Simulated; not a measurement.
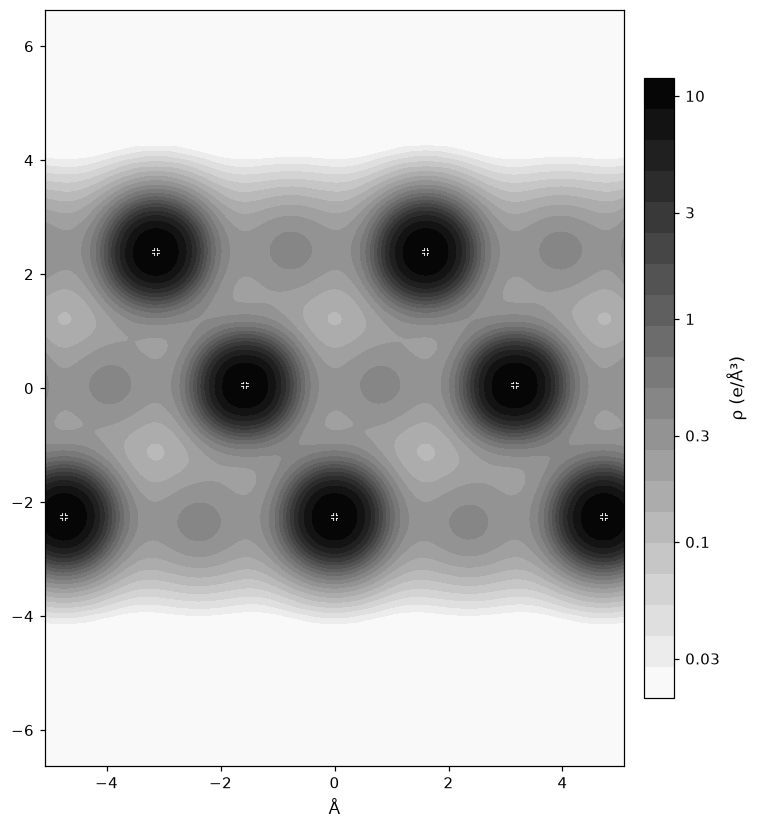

The valence charge density (pseudo) on a plane through atoms (crosses mark nuclei in the plane).

Method: DFT PBE+D3(BJ), scalar-relativistic, plane waves, PAW.

Candidates:
A. Pt (slab), a = 5.47 Å, b = 5.47 Å, c = 31.27 Å, α = 90.00°, β = 90.00°, γ = 120.00°. Not relaxed (largest force component 0.4 eV/Å).
B. SnO$_{2}$ (slab), a = 3.03 Å, b = 3.03 Å, c = 32.00 Å, α = 90.00°, β = 90.00°, γ = 120.00°. Changed on purpose from its base cell (biaxial strain -0.020, atoms relaxed).
C. WS$_{2}$ (slab), a = 5.47 Å, b = 5.47 Å, c = 31.27 Å, α = 90.00°, β = 90.00°, γ = 120.00°. 

**Which candidate gave the map?**

Candidate A: Pt on the (110) plane of the calculation cell, a cut from vacuum to vacuum, which holds Pt. Pt–Pt (2.79 Å): ρ at the midpoint is about 0.37 e/Å³. Pt–Pt (2.82 Å): ρ at the midpoint is about 0.35 e/Å³.

Wall times: PBE+D3(BJ) relaxation (3 atoms), 17 s on one thread; PBE+D3(BJ) single point (2 runs, 12 to 18 atoms), 28 to 40 s each on 8 threads. They ran on AMD EPYC 9R45 (Zen 5). This isn't a like-for-like benchmark. The hosts were shared with other jobs. The program was a development build.
